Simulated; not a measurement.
A series of calculations on HW5S10

### Relaxation

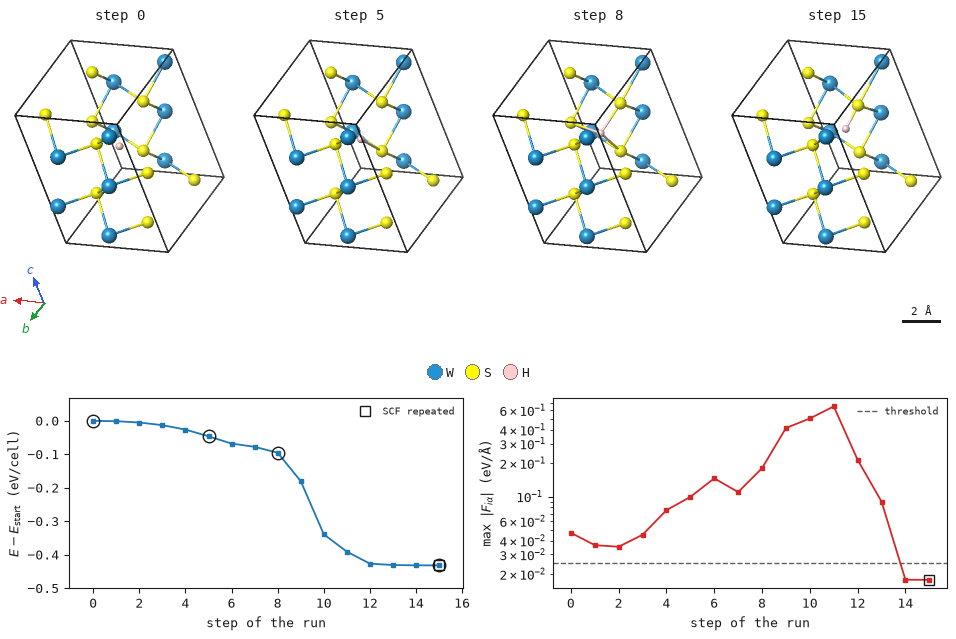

Frames of a relaxation of a defect cell of composition HW$_{5}$S$_{10}$, marked on the history of the run. A ball-and-stick model of the cell of the calculation (origin shifted), seen from a free direction.

Case: H interstitial, charge +0, atoms relaxed at the host's cell.

Computed with DFT PBE, scalar-relativistic, plane waves, PAW. Settings: plane-wave cutoff 420 eV; k-point mesh 4 × 3 × 4; occupations gaussian; smearing width 0.01 eV; collinear spin; atoms relaxed in a fixed cell; force threshold 0.025 eV/Å; at most 45 steps.

Describe the path.

The atom that moves furthest is the H atom (1.15 Å along [−1 −2 1]). Largest moves by element: H 1.15 Å, S 0.25 Å, W 0.10 Å. The cell stays as it was. Near-neighbour distances that change, for instance: H–S 2.813 → 1.433 Å, S–W 2.420 → 2.671 Å, W–W 3.188 → 3.235 Å, W–W 3.188 → 3.156 Å. New near contacts form, among them: H–S (2.81 → 1.43 Å). Among the angles between lasting bonds that change: W–S–W 82.4° → 78.2°, S–W–S 82.4° → 79.0°, S–W–S 135.3° → 138.1°. Over 14 accepted moves (15 points after the start) the energy falls by 0.432 eV per cell of the calculation. The largest force component goes from 0.047 to 0.018 eV/Å. 1 step only repeated the SCF at the same geometry. From step 0 to 5: the H atom moves most (0.72 Å), energy −46.1 meV per cell of the calculation. From step 5 to 8: the H atom moves most (0.38 Å), energy −49.2 meV per cell of the calculation. From step 8 to 15: the H atom moves most (0.53 Å), energy −0.336 eV per cell of the calculation.

```json
{"step": "0", "E − E(0), meV/atom": "0.00", "largest force component, eV/Å": "0.0470", "note": ""}
{"step": "1", "E − E(0), meV/atom": "-0.06", "largest force component, eV/Å": "0.0364", "note": ""}
{"step": "2", "E − E(0), meV/atom": "-0.31", "largest force component, eV/Å": "0.0352", "note": ""}
{"step": "3", "E − E(0), meV/atom": "-0.80", "largest force component, eV/Å": "0.0452", "note": ""}
{"step": "4", "E − E(0), meV/atom": "-1.63", "largest force component, eV/Å": "0.0754", "note": ""}
{"step": "5", "E − E(0), meV/atom": "-2.88", "largest force component, eV/Å": "0.0993", "note": ""}
{"step": "6", "E − E(0), meV/atom": "-4.24", "largest force component, eV/Å": "0.1460", "note": ""}
{"step": "7", "E − E(0), meV/atom": "-4.84", "largest force component, eV/Å": "0.1098", "note": ""}
{"step": "8", "E − E(0), meV/atom": "-5.96", "largest force component, eV/Å": "0.1803", "note": ""}
{"step": "9", "E − E(0), meV/atom": "-11.26", "largest force component, eV/Å": "0.4155", "note": ""}
{"step": "10", "E − E(0), meV/atom": "-21.19", "largest force component, eV/Å": "0.5067", "note": ""}
{"step": "11", "E − E(0), meV/atom": "-24.42", "largest force component, eV/Å": "0.6509", "note": ""}
{"step": "12", "E − E(0), meV/atom": "-26.66", "largest force component, eV/Å": "0.2143", "note": ""}
{"step": "13", "E − E(0), meV/atom": "-26.91", "largest force component, eV/Å": "0.0901", "note": ""}
{"step": "14", "E − E(0), meV/atom": "-26.98", "largest force component, eV/Å": "0.0178", "note": ""}
{"step": "15", "E − E(0), meV/atom": "-26.98", "largest force component, eV/Å": "0.0177", "note": "same geometry, SCF repeated"}
```

Limits of the set-up: the periodic images lie only 5.5 Å apart, so the values are limited by the cell's size.

### Relaxation

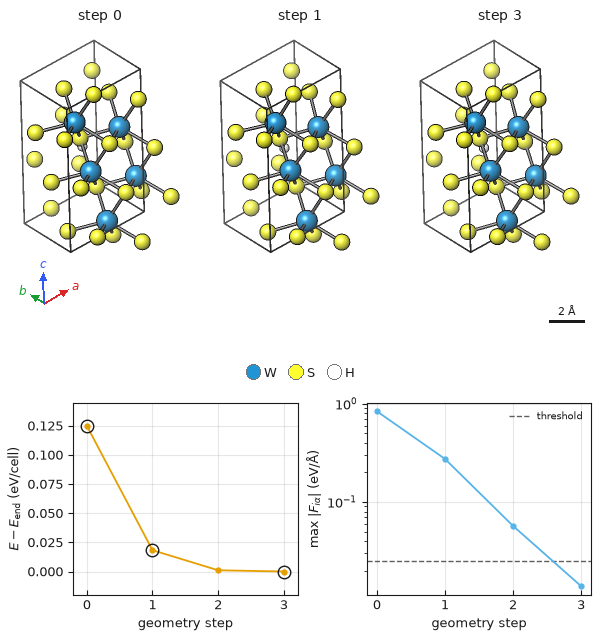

Frames of a relaxation of a defect cell of composition HW5S10 (cell charge −1), marked on the history of the run. The picture is a ball-and-stick view of the cell of the calculation (origin shifted), seen slightly off an axis.

Case: H interstitial, charge -1, atoms relaxed at the host's cell.

Level of theory: DFT PBE, scalar-relativistic, plane waves, PAW.

The input:
```yaml
crystal:
  lattice:
    - [0.0, -5.5213404984, 0.0]
    - [0.0, -1.8404468328, 7.4744429926]
    - [-7.9693685575, -2.7606702492, 0.0]
  atoms:
    - { symbol: W, position: [0.6027407312, 0.009290666, 0.7968605233] }
    - { symbol: W, position: [0.7992001339, 0.0016762197, 0.4009029532] }
    - { symbol: W, position: [0.2003107052, 0.007684134, 0.5955326077] }
    - { symbol: W, position: [0.4028738552, 0.0142578903, 0.1959708892] }
    - { symbol: W, position: [1.0028449585, 0.0137868505, -0.0041921938] }
    - { symbol: S, position: [0.2009816971, 0.2193589125, 0.7927622235] }
    - { symbol: S, position: [0.4025589373, 0.2187481309, 0.3984203785] }
    - { symbol: S, position: [0.7990356048, 0.2178596313, 0.5944266199] }
    - { symbol: S, position: [1.0108591852, 0.2383369449, 0.1836230131] }
    - { symbol: S, position: [0.5997803413, 0.2224071011, -0.0056837169] }
    - { symbol: S, position: [0.3367889155, 0.8000476413, 0.7980810006] }
    - { symbol: S, position: [0.5352790986, 0.7968541692, 0.3960393414] }
    - { symbol: S, position: [0.9373702508, 0.7948754721, 0.5997326755] }
    - { symbol: S, position: [0.1391905293, 0.8039480888, 0.1957749816] }
    - { symbol: S, position: [0.7384402178, 0.8016905824, -0.0014220704] }
    - { symbol: H, position: [0.1169948384, 0.3696775652, 0.0694207737] }
  host:
    lattice:
      - [1.5938737115, 0.9202234164, 7.4744429926]
      - [-1.5938737115, 0.9202234164, 7.4744429926]
      - [0.0, -1.8404468328, 7.4744429926]
    atoms:
      - { symbol: W, position: [0.0006774473, 0.0006774473, 0.0006774473] }
      - { symbol: S, position: [0.4040743331, 0.4040743331, 0.4040743331] }
      - { symbol: S, position: [0.2639482196, 0.2639482196, 0.2639482196] }
total_charge: -1
basis:
  ecutwfc: 420
  xc_grid: 2
kpoints:
  mp_grid: { grid: [4, 3, 4], shift: [0.0, 0.0, 0.0] }
hamiltonian:
  xc: pbe
scf:
  occupations: { method: gaussian, width: 0.01 }
output:
  forces: true
  stress: false
  eigenvalues: true
  charged_corrections:
    defect_position: [0.16875, 0.5, 0.00625]
    epsilon: [[11.5894, 0.0, 0.0], [0.0, 11.5894, 0.0], [0.0, 0.0, 3.2073]]
relax:
  adjacent_minimum: "off"
  f_tol: 0.025
  max_steps: 45
```

Run as
```bash
dft run input.yaml --threads 4 --pin off --max-ram 10240MiB --backend cpu --events-out ev --progress --plain --runs-dir out
```

Question: Describe the path.

Answer: H16 moves most: 0.17 Å roughly along [3 0 −2]. By element the largest moves are H 0.17 Å, S 0.11 Å, W 0.06 Å. The cell doesn't change. Among the contacts that change: W2–S9 2.671 → 2.818 Å, W4–W5 3.190 → 3.118 Å, W2–W4 3.235 → 3.185 Å, W4–W5 (another image) 3.187 → 3.233 Å. Bond angles that change, for instance: W2–S9–W4 78.2° → 74.0°, S9–W4–S14 83.6° → 87.8°, W2–S9–H16 178.2° → 174.7°. After 3 geometry steps the energy has fallen by 0.125 eV per cell of the calculation. The largest force component goes from 0.84 to 0.014 eV/Å. Cost: 94 s on 4 threads of Arm Neoverse V1, on a shared host, peak memory 1.2 GiB. From step 0 to 1: H16 moves most (0.19 Å), energy −0.107 eV per cell of the calculation. From step 1 to 3: S14 moves most (0.03 Å), energy −18.3 meV per cell of the calculation.

```
step  E − E(0), meV/atom  largest force component, eV/Å
   0                0.00                         0.8384
   1               -6.67                         0.2747
   2               -7.74                         0.0572
   3               -7.81                         0.0139
```

Limits of the set-up: the periodic images lie only 5.5 Å apart, so the values are limited by the cell's size; the cell is charged, on a uniform background, and energies carry no finite-size correction.

### Defect

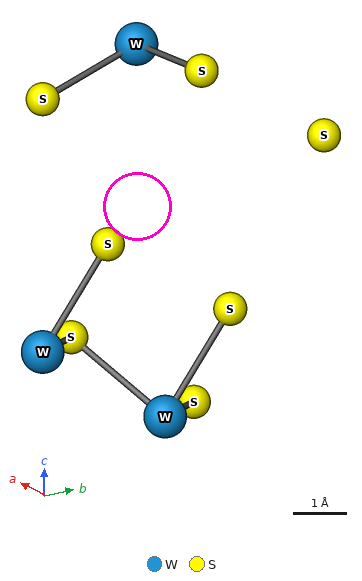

Perfect WS₂. Style: ball-and-stick. Shown: the atoms within 4.3 Å of one point, in a slice 5.0 Å thick across the line of sight, from a free direction.

These are results of an electronic-structure code, DFT PBE, scalar-relativistic, plane waves, PAW, not measurements. Set-up: plane-wave cutoff 420 eV; k-point mesh 4 × 3 × 4; occupations gaussian; smearing width 0.01 eV; collinear spin. The cell is small and the k-mesh coarse, so the numbers are rough. The axes drawn are those of the host's conventional cell.

An extra hydrogen atom is put between the host's atoms (an interstitial) at the ringed place, in charge state 0. The supercell has 15 sites, and the atoms are relaxed at the host's cell.

> How do the neighbours respond?

The H atom starts with 6 S at 2.81 to 2.87 Å around its place and ends with 1 S at 1.43 Å. Of the host's atoms, a sulfur atom moves furthest from its site, by 0.18 Å. The H atom itself moves about 1.22 Å from where it was put, the exact value depending on how a shift of the host is counted. The cell's net moment is 1.00 μB. Relaxing the atoms from the host's sites lowers the energy by 0.43 eV. At a tolerance of 0.02 Å the relaxed supercell has space group P1.

The relaxed defect, seen from the same direction:

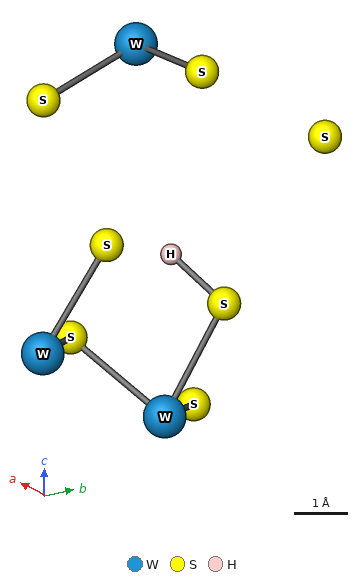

Limits of the set-up: without a dispersion correction the spacing of layers or molecules that only dispersion holds together is unreliable.
